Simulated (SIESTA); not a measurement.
## A series of single points on Te

System: Te (3 atoms in the cell).
Method: Kohn-Sham DFT of a periodic cell, PBE, PseudoDojo 0.4 standard, converted to PSML, no spin polarisation (SIESTA 5.4.2).

The 7 runs differ only in the geometry, by an even scaling of the cell at fixed fractional positions. The structure derives from an entry of the Crystallography Open Database.

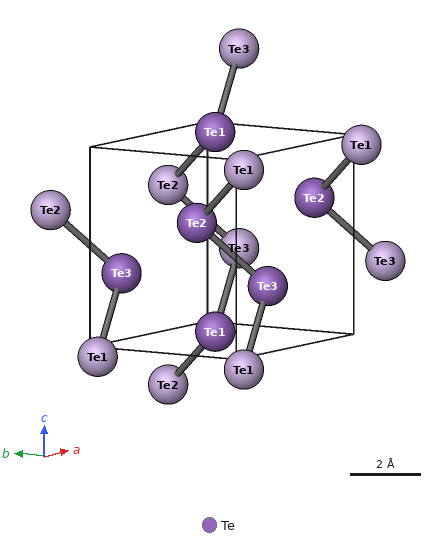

Figure 1. The structure of run 4 (ball-and-stick view of the cell of the calculation, seen at an oblique angle; neighbours outside the cell are drawn fainter; atoms are numbered from 1 in the order of the input). An atom can appear more than once, as a periodic image.

**Input of run 4**
```
SystemName                      Tellurium
SystemLabel                     Te
NumberOfSpecies                 1
NumberOfAtoms                   3
%block ChemicalSpeciesLabel
  1  52 Te
%endblock ChemicalSpeciesLabel

LatticeConstant                 1.0 Ang
%block LatticeVectors
     4.4540000000     0.0000000000     0.0000000000
    -2.2270000000     3.8572771485     0.0000000000
     0.0000000000     0.0000000000     5.9240000000
%endblock LatticeVectors
AtomicCoordinatesFormat         Fractional
%block AtomicCoordinatesAndAtomicSpecies
     0.7310000000     0.7310000000     0.0000000000  1  Te
     0.0000000000     0.2690000000     0.6666666667  1  Te
     0.2690000000     0.0000000000     0.3333333333  1  Te
%endblock AtomicCoordinatesAndAtomicSpecies

%block kgrid.MonkhorstPack
    7   0   0  0.0
    0   7   0  0.0
    0   0   5  0.0
%endblock kgrid.MonkhorstPack
XC.Functional                   GGA
XC.Authors                      PBE
PAO.BasisSize                   DZP
PAO.EnergyShift                 0.003 Ry
Mesh.Cutoff                     500 Ry
OccupationFunction              FD
ElectronicTemperature           0.05 eV
MaxSCFIterations                120
SCF.MustConverge                false
SCF.Mixer.Method                Pulay
SCF.Mixer.Weight                0.25
SCF.Mixer.History               8
SCF.DM.Tolerance                5.0e-05
SCF.H.Tolerance                 1.0e-03 eV
WriteForces                     true
Charge.Mulliken                 end
Charge.Hirshfeld                end
Charge.Voronoi                  end
SaveRho                         true
SaveElectrostaticPotential      true
%block PAO.Basis
  Te 4
  n=5 0 2
    5.635 0.000
  n=5 1 2
    7.297 0.000
  n=4 2 2
    3.260 0.000
  n=5 2 1
    7.297
%endblock PAO.Basis
```

Command:
```bash
siesta < Te.fdf > Te.out 2>&1
```

Run 6 has the same physical settings and fractional positions; its lattice vectors (Å) are:
```
   4.512612    0.000000    0.000000
  -2.256306    3.908037    0.000000
   0.000000    0.000000    6.001956
```

**Results, with one run withheld**

| run | volume per atom (Å³) | free energy per atom, from the lowest run given (meV) | pressure (GPa) | gap on the mesh (eV) |
| --- | --- | --- | --- | --- |
| 1 | 31.890 | 73.75 | 6.63 | 0.58 |
| 2 | 32.568 | 49.16 | 5.05 | 0.59 |
| 3 | 33.247 | 30.33 | 3.92 | 0.60 |
| 4 | 33.925 | 16.00 | 2.82 | 0.60 |
| 5 | 34.604 | 6.94 | 1.65 | 0.60 |
| 6 | 35.282 | ? | ? | ? |
| 7 | 35.961 | 0.00 | 0.04 | 0.61 |

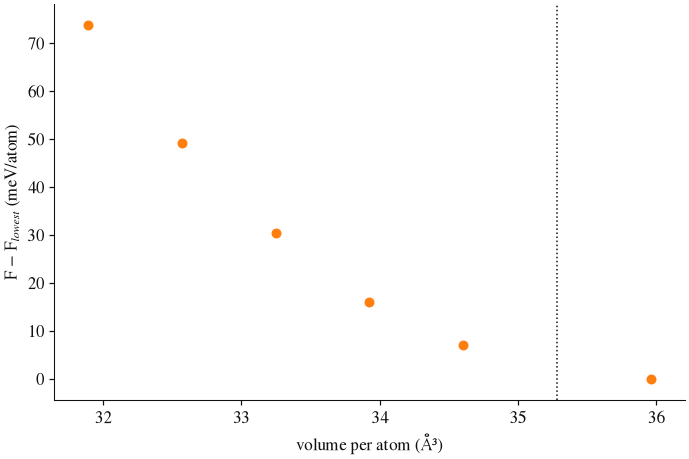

Figure 2. Free energy per atom of the runs given; the dotted line marks run 6.

Fit the runs given and predict run 6.

A cubic polynomial in V^(−2/3) (the Birch–Murnaghan form), fitted to the 6 runs given, misses them by at most 0.23 meV per atom. With x = V^(−2/3) − 0.09593 Å⁻², it reads F = 21.182 + 10429 x + 1.2899e+06 x² + 1.405e+06 x³ (meV per atom). At run 6 it gives 1.55 meV per atom, and the run itself gives 1.84. The slope of the fit gives a pressure −dF/dV of 0.79 GPa there, and the run prints 0.82 GPa. The fit has its minimum at 35.918 Å³ per atom, where V d²F/dV² gives 42.6 GPa. Cell shape and fractional positions are held, so this is the stiffness under even scaling; the relaxed bulk modulus wasn't computed and can be far lower in a crystal of layers, chains or molecules like this one.

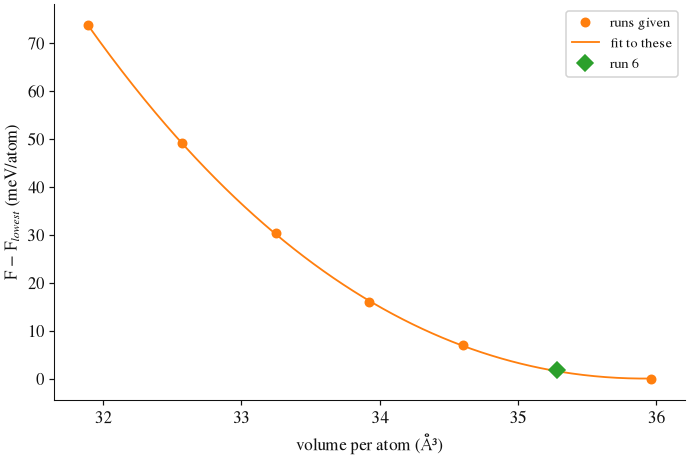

Figure 3. The fit and the withheld run.

**Some lines of the output (run 6)**
```
[...]
outcell: Cell volume (Ang**3)        :    105.8472
stepf: Fermi-Dirac step function
siesta: Etot    =     -8558.502694
siesta: FreeEng =     -8558.502755
        iscf     Eharris(eV)        E_KS(eV)     FreeEng(eV)     dDmax    Ef(eV) dHmax(eV)
siesta: E_KS(eV) =            -8558.6181
siesta: E_KS - E_eggbox =     -8558.6181
siesta: Etot    =     -8558.618090
siesta: FreeEng =     -8558.618216
siesta:         Fermi =      -3.946449
siesta: Cell volume =        105.847218 Ang**3
    Orbital volume contribution        =           2.718837 eV
```

Notes: Points of doubt noted for this run: mulliken charges mean little with such far-reaching orbitals. With a small basis of atomic orbitals these values can differ much from converged plane-wave results.

Time and hardware: 7 timed runs behind this (PBE single point; inputs of 3 atoms) took 20 to 23 s of wall time each (median 21 s), on one thread of Arm Neoverse V2. The hosts were shared, so the times are rough.
